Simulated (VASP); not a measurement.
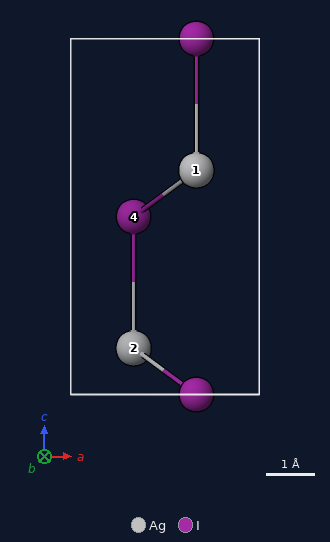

**Figure 1.** The starting structure (ball-and-stick view of the cell of the calculation, along the b axis; atoms are numbered from 1 in the order of the input). Near neighbours in the crystal (not all of them lie inside the picture): Ag has 4 I at 2.78 to 2.82 Å; I has 4 Ag at 2.78 to 2.82 Å.

## Geometry relaxation of AgI (part 1 of 3)

System: AgI (P6₃mc, 4 atoms in the cell).
Method: Kohn-Sham DFT of a periodic cell, PBE, VASP PAW PBE potentials, recommended, no spin polarisation (VASP 6.6.1).

The structure derives from an entry of the Crystallography Open Database.

**INCAR**
```
SYSTEM = AgI
PREC = Accurate
ENCUT = 600
EDIFF = 1E-6
ISMEAR = 0
SIGMA = 0.03
LREAL = .False.
LASPH = .True.
NELM = 80
ALGO = Normal
ISIF = 3
LWAVE = .False.
LCHARG = .False.
GGA = PE
IBRION = 2
NSW = 90
EDIFFG = -0.01
```

**KPOINTS**
```
Automatic mesh
0
Gamma
  9 9 4
  0 0 0
```

**POSCAR**
```
AgI
1.0
    4.5900000000      0.0000000000      0.0000000000
   -2.2950000000      3.9750566034      0.0000000000
    0.0000000000      0.0000000000      7.5200000000
Ag I
2 2
Direct
    0.6666666667      0.3333333333      0.6300000000
    0.3333333333      0.6666666667      0.1300000000
    0.6666666667      0.3333333333      0.0000000000
    0.3333333333      0.6666666667      0.5000000000
```

Launch command:
```bash
cat potpaw_PBE.64/Ag/POTCAR potpaw_PBE.64/I/POTCAR > POTCAR
mpirun -np 1 vasp_std > vasp.out
```

**OSZICAR**
```
N       E                     dE             d eps       ncg     rms          rms(c)
DAV:   1     0.227895472083E+03    0.22790E+03   -0.17297E+04  1584   0.159E+03
DAV:   2     0.259538658969E+01   -0.22530E+03   -0.21943E+03  1798   0.279E+02
DAV:   3    -0.947676795311E+01   -0.12072E+02   -0.12018E+02  1926   0.640E+01
DAV:   4    -0.971270407034E+01   -0.23594E+00   -0.23586E+00  2060   0.933E+00
DAV:   5    -0.971508618851E+01   -0.23821E-02   -0.23820E-02  1952   0.962E-01    0.734E+00
DAV:   6    -0.953180106772E+01    0.18329E+00   -0.73495E-01  1662   0.102E+01    0.534E+00
DAV:   7    -0.953593456618E+01   -0.41335E-02   -0.20453E-01  1656   0.228E+00    0.212E+00
DAV:   8    -0.953508786720E+01    0.84670E-03   -0.13246E-02  1836   0.118E+00    0.575E-01
DAV:   9    -0.953520583559E+01   -0.11797E-03   -0.38054E-03  1776   0.560E-01    0.132E-01
DAV:  10    -0.953527178065E+01   -0.65945E-04   -0.37158E-04  1856   0.203E-01    0.342E-02
DAV:  11    -0.953533241024E+01   -0.60630E-04   -0.15807E-04  1734   0.810E-02    0.569E-02
DAV:  12    -0.953532013316E+01    0.12277E-04   -0.34286E-05  1860   0.595E-02    0.166E-02
DAV:  13    -0.953532863021E+01   -0.84970E-05   -0.30672E-05  1644   0.276E-02    0.368E-02
DAV:  14    -0.953532702354E+01    0.16067E-05   -0.33331E-06  1856   0.965E-03    0.148E-02
DAV:  15    -0.953532706566E+01   -0.42127E-07   -0.16989E-07   978   0.253E-03
   1 F= -.95353271E+01 E0= -.95353271E+01  d E =-.953533E+01
       N       E                     dE             d eps       ncg     rms          rms(c)
DAV:   1    -0.105971610775E+02   -0.10618E+01   -0.20275E+01  1584   0.426E+01    0.740E+00
DAV:   2    -0.965972222415E+01    0.93744E+00   -0.28952E+00  1584   0.196E+01    0.243E+00
DAV:   3    -0.959595772652E+01    0.63764E-01   -0.30146E-01  1632   0.395E+00    0.208E+00
DAV:   4    -0.958173597984E+01    0.14222E-01   -0.54877E-02  1612   0.250E+00    0.417E-01
DAV:   5    -0.957847276432E+01    0.32632E-02   -0.24150E-02  1734   0.154E+00    0.397E-01
DAV:   6    -0.957865974914E+01   -0.18698E-03   -0.18336E-03  1710   0.358E-01    0.267E-01
DAV:   7    -0.957825077480E+01    0.40897E-03   -0.24585E-03  1620   0.641E-01    0.692E-02
DAV:   8    -0.957829498215E+01   -0.44207E-04   -0.54828E-04  1782   0.131E-01    0.842E-02
DAV:   9    -0.957829623710E+01   -0.12549E-05   -0.57538E-06  1860   0.156E-02    0.927E-02
DAV:  10    -0.957828175061E+01    0.14486E-04   -0.28857E-05  1632   0.628E-02    0.590E-02
DAV:  11    -0.957828341471E+01   -0.16641E-05   -0.31020E-05  1700   0.433E-02    0.147E-02
DAV:  12    -0.957828362111E+01   -0.20640E-06   -0.23765E-06  1496   0.130E-02
   2 F= -.95782836E+01 E0= -.95782836E+01  d E =-.429566E-01
       N       E                     dE             d eps       ncg     rms          rms(c)
DAV:   1    -0.958902078810E+01   -0.10737E-01   -0.20311E-01  1584   0.423E+00    0.718E-01
DAV:   2    -0.957919367641E+01    0.98271E-02   -0.33531E-02  1596   0.212E+00    0.217E-01
DAV:   3    -0.957860887000E+01    0.58481E-03   -0.29135E-03  1626   0.353E-01    0.181E-01
DAV:   4    -0.957846062470E+01    0.14825E-03   -0.65543E-04  1590   0.278E-01    0.376E-02
DAV:   5    -0.957843071786E+01    0.29907E-04   -0.25283E-04  1710   0.161E-01    0.428E-02
DAV:   6    -0.957843383945E+01   -0.31216E-05   -0.26904E-05  1716   0.505E-02    0.258E-02
DAV:   7    -0.957842668215E+01    0.71573E-05   -0.45990E-05  1608   0.876E-02    0.502E-03
DAV:   8    -0.957842781711E+01   -0.11350E-05   -0.83318E-06  1692   0.151E-02    0.869E-03
DAV:   9    -0.957842765575E+01    0.16136E-06   -0.11382E-06   840   0.631E-03
   3 F= -.95784277E+01 E0= -.95784277E+01  d E =-.431006E-01
       N       E                     dE             d eps       ncg     rms          rms(c)
DAV:   1    -0.957961808684E+01   -0.11903E-02   -0.22155E-02  1584   0.139E+00    0.236E-01
DAV:   2    -0.957852664902E+01    0.10914E-02   -0.37485E-03  1608   0.703E-01    0.708E-02
DAV:   3    -0.957846669936E+01    0.59950E-04   -0.30791E-04  1626   0.112E-01    0.584E-02
DAV:   4    -0.957845891441E+01    0.77849E-05   -0.72761E-05  1596   0.911E-02    0.121E-02
DAV:   5    -0.957845704844E+01    0.18660E-05   -0.25989E-05  1692   0.523E-02    0.144E-02
DAV:   6    -0.957845815965E+01   -0.11112E-05   -0.28643E-06  1272   0.170E-02    0.892E-03
DAV:   7    -0.957845725366E+01    0.90600E-06   -0.49034E-06  1448   0.286E-02
   4 F= -.95784573E+01 E0= -.95784573E+01  d E =-.431302E-01
       N       E                     dE             d eps       ncg     rms          rms(c)
DAV:   1    -0.957853818220E+01   -0.80023E-04   -0.17553E-02  1584   0.769E-01    0.333E-02
DAV:   2    -0.957854687817E+01   -0.86960E-05   -0.21572E-04  1802   0.117E-01    0.111E-02
DAV:   3    -0.957854542597E+01    0.14522E-05   -0.43935E-06  1762   0.159E-02    0.690E-03
DAV:   4    -0.957854492793E+01    0.49804E-06   -0.20347E-06  1016   0.102E-02
   5 F= -.95785449E+01 E0= -.95785449E+01  d E =-.876743E-04
       N       E                     dE             d eps       ncg     rms          rms(c)
DAV:   1    -0.957867725468E+01   -0.13183E-03   -0.15787E-01  1584   0.231E+00    0.970E-02
DAV:   2    -0.957875801283E+01   -0.80758E-04   -0.19500E-03  1802   0.354E-01    0.354E-02
DAV:   3    -0.957874433686E+01    0.13676E-04   -0.40622E-05  1782   0.482E-02    0.211E-02
DAV:   4    -0.957873732928E+01    0.70076E-05   -0.17566E-05  1812   0.292E-02    0.765E-03
DAV:   5    -0.957873771073E+01   -0.38145E-06   -0.11634E-06   942   0.831E-03
   6 F= -.95787377E+01 E0= -.95787377E+01  d E =-.280457E-03
       N       E                     dE             d eps       ncg     rms          rms(c)
DAV:   1    -0.957857933070E+01    0.15800E-03   -0.63078E-01  1584   0.461E+00    0.194E-01
DAV:   2    -0.957889967199E+01   -0.32034E-03   -0.77981E-03  1814   0.708E-01    0.704E-02
DAV:   3    -0.957884340174E+01    0.56270E-04   -0.16218E-04  1764   0.962E-02    0.420E-02
DAV:   4    -0.957881320490E+01    0.30197E-04   -0.70357E-05  1818   0.585E-02    0.152E-02
DAV:   5    -0.957881401755E+01   -0.81265E-06   -0.52601E-06  1720   0.167E-02
   7 F= -.95788140E+01 E0= -.95788140E+01  d E =-.356764E-03
       N       E                     dE             d eps       ncg     rms          rms(c)
DAV:   1    -0.957881181118E+01    0.13937E-05   -0.63836E-02  1584   0.147E+00    0.630E-02
DAV:   2    -0.957884491393E+01   -0.33103E-04   -0.79014E-04  1814   0.227E-01    0.215E-02
DAV:   3    -0.957883830941E+01    0.66045E-05   -0.16733E-05  1776   0.310E-02    0.128E-02
DAV:   4    -0.957883431175E+01    0.39977E-05   -0.72896E-06  1824   0.185E-02    0.456E-03
DAV:   5    -0.957883404712E+01    0.26463E-06   -0.44076E-07   810   0.513E-03
   8 F= -.95788340E+01 E0= -.95788340E+01  d E =-.376793E-03
       N       E                     dE             d eps       ncg     rms          rms(c)
DAV:   1    -0.957911480239E+01   -0.28049E-03   -0.17756E-02  1584   0.856E-01    0.795E-02
DAV:   2    -0.957896637488E+01    0.14843E-03   -0.43947E-04  1728   0.205E-01    0.371E-02
DAV:   3    -0.957892407634E+01    0.42299E-04   -0.63284E-05  1820   0.542E-02    0.180E-02
DAV:   4    -0.957891364447E+01    0.10432E-04   -0.16651E-05  1848   0.309E-02    0.601E-03
DAV:   5    -0.957891338150E+01    0.26297E-06   -0.14791E-06   890   0.103E-02
   9 F= -.95789134E+01 E0= -.95789134E+01  d E =-.793344E-04
       N       E                     dE             d eps       ncg     rms          rms(c)
DAV:   1    -0.958088010374E+01   -0.19665E-02   -0.15971E-01  1584   0.257E+00    0.239E-01
DAV:   2    -0.957953086024E+01    0.13492E-02   -0.39486E-03  1728   0.617E-01    0.111E-01
DAV:   3    -0.957915352418E+01    0.37734E-03   -0.57159E-04  1814   0.163E-01    0.541E-02
DAV:   4    -0.957906595003E+01    0.87574E-04   -0.15056E-04  1866   0.928E-02    0.184E-02
DAV:   5    -0.957906524872E+01    0.70131E-06   -0.14854E-05  1650   0.310E-02    0.123E-02
DAV:   6    -0.957906550902E+01   -0.26030E-06   -0.17307E-06  1068   0.108E-02
  10 F= -.95790655E+01 E0= -.95790655E+01  d E =-.231462E-03
```

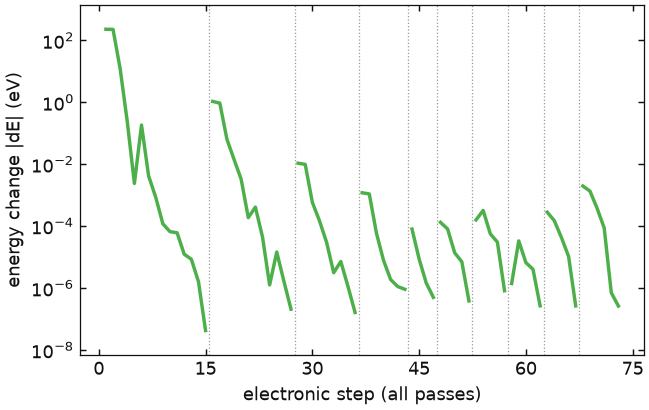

**Figure 2.** Convergence of the self-consistent field: energy change |dE| against the electronic step. Each stretch between dotted lines is the SCF of one geometry step of a relaxation. The 10 ionic steps take 4 to 15 electronic steps each. The density is held fixed in the first few steps, and dE rises again when its update begins.

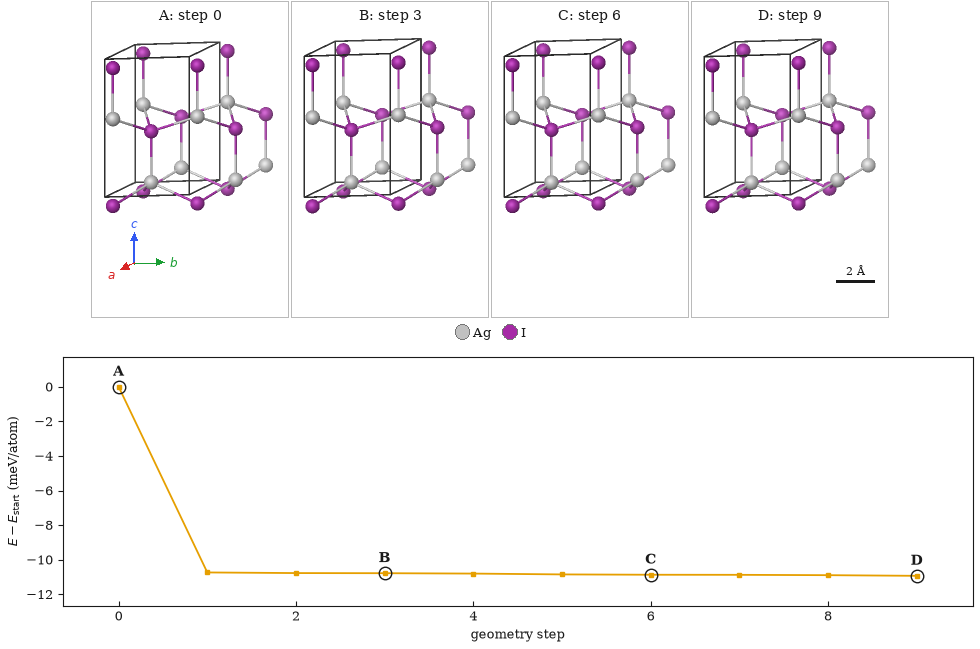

**Figure 3.** Frames of the relaxation (ball-and-stick view of the cell of the calculation, repeated 2 × 2 × 1, seen slightly off an axis) above the curves, on which the letters mark them (steps are counted from 0).

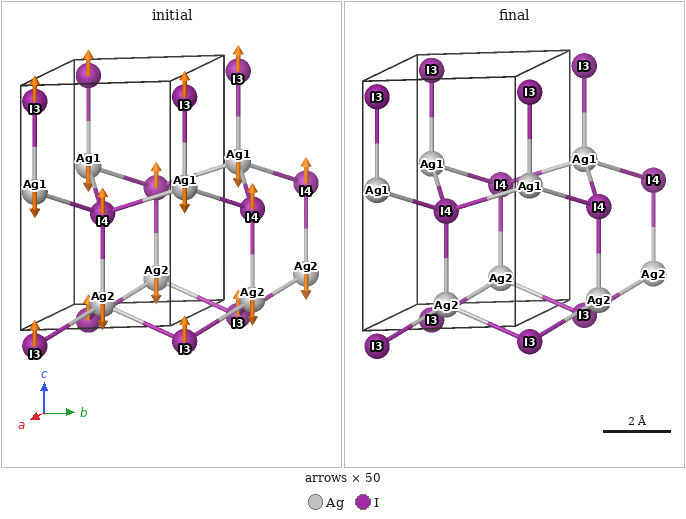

**Figure 4.** Before (left) and after (right) the relaxation, at one scale (ball-and-stick view of the cell of the calculation, repeated 2 × 2 × 1, seen slightly off an axis). The orange arrows give the displacements (without the part carried along by the change of the cell), magnified 50 times. After 9 geometry steps the energy has fallen by 10.9 meV per atom. Largest force component: 0.082 eV/Å at the start, 0.00097 eV/Å at the end. The largest moves relative to the cell, 0.016 Å, are those of Ag1, Ag2, I3 and I4. By element the largest moves are I 0.016 Å, Ag 0.016 Å. Cell: a = b 4.590 → 4.677 Å (+1.9 %), c 7.520 → 7.671 Å (+2.0 %). Volume +5.9 %. Among the contacts that change: Ag1–I3 2.782 → 2.871 Å, Ag1–I4 2.825 → 2.867 Å. The space group stays P6_3mc (No. 186). (Atoms are counted from 1 in the order of the input.)

**Parts of OUTCAR**
```
SYSTEM = AgI
   PREC = Accurate
   ENCUT = 600
   EDIFF = 1E-6
   ISMEAR = 0
   LREAL = .False.
   LASPH = .True.
   NELM = 80
   ISIF = 3
   GGA = PE
   IBRION = 2
   NSW = 90
   EDIFFG = -0.01

 ion  position               nearest neighbor table
   1  0.667  0.333  0.630-   3 2.78   4 2.82   4 2.82   4 2.82
   2  0.333  0.667  0.130-   4 2.78   3 2.82   3 2.82   3 2.82
   3  0.667  0.333  0.000-   1 2.78   2 2.82   2 2.82   2 2.82
   4  0.333  0.667  0.500-   2 2.78   1 2.82   1 2.82   1 2.82

  LATTYP: Found a hexagonal cell.
 ALAT       =     4.5900000000
 C/A-ratio  =     1.6383442266

  Lattice vectors:

 A1 = (   4.5900000000,   0.0000000000,   0.0000000000)
 A2 = (  -2.2950000000,   3.9750566034,   0.0000000000)
 A3 = (   0.0000000000,   0.0000000000,   7.5200000000)

Analysis of symmetry for initial positions (statically):
=====================================================================
 Subroutine PRICEL returns:
 Original cell was already a primitive cell.

 Routine SETGRP: Setting up the symmetry group for a
 hexagonal supercell.

 Subroutine GETGRP returns: Found 12 space group operations
 (whereof  6 operations were pure point group operations)
 out of a pool of 24 trial point group operations.

The static configuration has the point symmetry C_3v.
 The point group associated with its full space group is C_6v.

Analysis of symmetry for dynamics (positions and initial velocities):
=====================================================================
 Subroutine PRICEL returns:
 Original cell was already a primitive cell.

 Routine SETGRP: Setting up the symmetry group for a
 hexagonal supercell.

 Subroutine GETGRP returns: Found 12 space group operations
 (whereof  6 operations were pure point group operations)
 out of a pool of 24 trial point group operations.

The dynamic configuration has the point symmetry C_3v.
 The point group associated with its full space group is C_6v.

 Subroutine INISYM returns: Found 12 space group operations
 (whereof  6 operations are pure point group operations),
 and found     1 'primitive' translations

----------------------------------------------------------------------------------------

                                     Primitive cell

  volume of cell :     137.2062

  direct lattice vectors                    reciprocal lattice vectors
     4.590000000  0.000000000  0.000000000     0.217864924  0.125784372  0.000000000
    -2.295000000  3.975056603  0.000000000     0.000000000  0.251568745  0.000000000
     0.000000000  0.000000000  7.520000000     0.000000000  0.000000000  0.132978723

  length of vectors
     4.590000000  4.590000000  7.520000000     0.251568745  0.251568745  0.132978723

  position of ions in fractional coordinates (direct lattice)
     0.666666667  0.333333333  0.630000000
     0.333333333  0.666666667  0.130000000
     0.666666667  0.333333333  0.000000000
     0.333333333  0.666666667  0.500000000

  ion indices of the primitive-cell ions
   primitive index   ion index
                 1           1
                 2           2
                 3           3
                 4           4

----------------------------------------------------------------------------------------

 KPOINTS: Automatic mesh

Automatic generation of k-mesh.
 Grid dimensions read from file:
 generate k-points for:    9    9    4
```

Time and hardware: the PBE cell relaxation behind this (4 atoms in its input) took 6.4 min on one MPI rank of Intel Xeon 6975P-C (Granite Rapids). The host was shared with other jobs.
